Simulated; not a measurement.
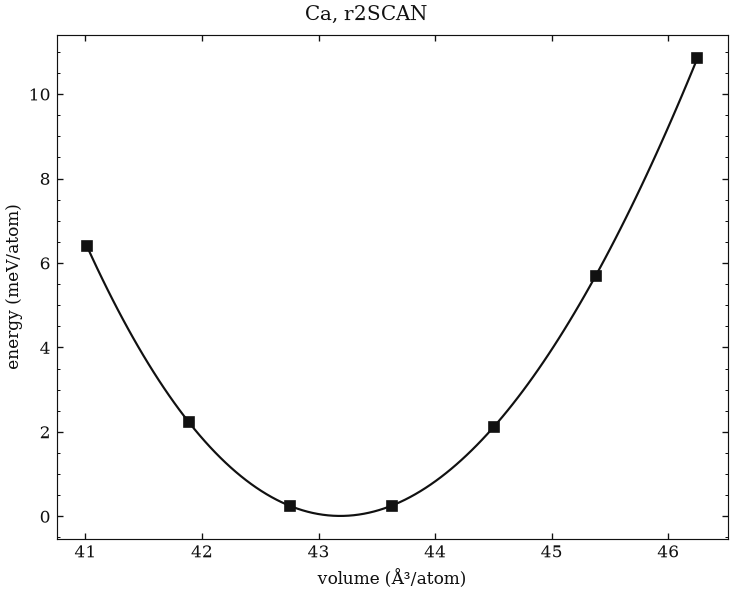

Plotted: energy against volume for Ca, space group Fm-3m (No. 225).

Starting cell:
```yaml
crystal:
  lattice:
    - [0.00000, 2.79420, 2.79420]
    - [2.79420, 0.00000, 2.79420]
    - [2.79420, 2.79420, 0.00000]
  atoms:
    - { symbol: Ca, position: [0.00000, 0.00000, 0.00000] }
```

Calculation: all-electron LAPW DFT, no spin polarisation; energies at scaled volumes of the given cell, shape and fractions fixed, counted from the fit's minimum, third-order Birch-Murnaghan fit. Level: r2SCAN.

```json
{"setting": "k mesh", "value": "8×8×8"}
{"setting": "occupations", "value": "Fermi–Dirac"}
{"setting": "smearing width", "value": "0.05 eV"}
{"setting": "potentials", "value": "all electron LAPW, scalar relativistic"}
{"setting": "program settings", "value": "basis error eV/atom 0.001"}
```

From this curve and the settings, what does the calculation give for the pressure at the same points?

The pressure falls from 0.99 GPa at volume 41.01 Å³/atom to −1.08 GPa at 46.25 Å³/atom, and changes sign near 43.20 Å³/atom.

```tsv
volume (Å³/atom)	pressure (GPa)
41.01	0.99
41.89	0.56
42.76	0.18
43.63	-0.18
44.50	-0.50
45.38	-0.80
46.25	-1.08
```

The r2SCAN equation of state behind this took 15 s on one thread of Arm Neoverse V1. The host was shared, so the time is rough. The program was a development build.
